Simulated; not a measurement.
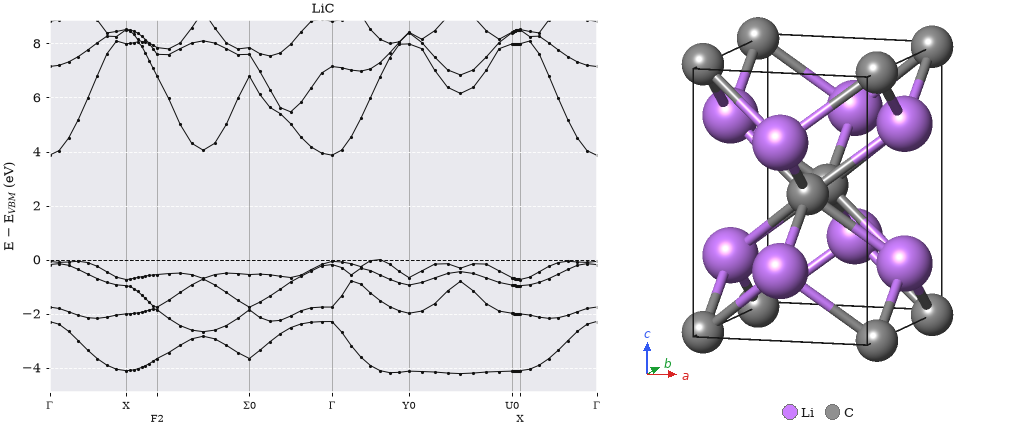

Simulated data, not a measurement (program: the program).

Band structure, beside the structure. Energies are counted from the top of the valence band. The path runs straight from each named point to the next.

Input of the run:

```
crystal:
  lattice:
    - [-1.7957648887, 2.4009908854, 2.6653780555]
    - [1.7957648887, -2.4009908854, 2.6653780555]
    - [1.7957648887, 2.4009908854, -2.6653780555]
  atoms:
    - { symbol: Li, position: [0.73930556, 0.23930556, 0.5] }
    - { symbol: Li, position: [0.26069444, 0.76069444, 0.5] }
    - { symbol: C, position: [0.86974406, 0.0, 0.86974406] }
    - { symbol: C, position: [0.13025594, 0.0, 0.13025594] }
kpoints:
  mp_grid: { grid: [10, 10, 10] }
  band_path:
    path:
      - [0.0, 0.0, 0.0]
      - [0.5, 0.5, -0.5]
      - [0.363480522, 0.636519478, -0.363480522]
      - [-0.363480522, 0.363480522, 0.363480522]
      - [0.0, 0.0, 0.0]
      - [0.452863258, -0.452863258, 0.452863258]
      - [0.547136742, 0.452863258, -0.452863258]
      - [0.5, 0.5, -0.5]
      - [0.0, 0.0, 0.0]
    npoints: 8
scf:
  occupations: { method: fermi_dirac, width: 0.02 }
hamiltonian:
  xc: r2scan
  pseudopotentials: { kind: all_electron, datasets: crystal }
output:
  forces: true
  stress: true
  eigenvalues: true
  efg: { contact_densities: true }
```

> Is there a gap? Give its size, its kind and where the band edges lie.

The material is gapped. The gap along this path is 3.86 eV and indirect, from the valence-band top between Γ and Y0 to the conduction-band bottom at Γ; the smallest direct gap is 3.93 eV, at Γ. Points of the k mesh off the path narrow it to 3.72 eV.

> What are the direct gaps at X, F2 and Γ?

The direct gaps are 8.73 eV at X, 7.35 eV at F2 and 3.93 eV at Γ.

The run behind this (4 atoms in its input) took 87 s of wall time on one thread (processor not recorded). The program was a development build.
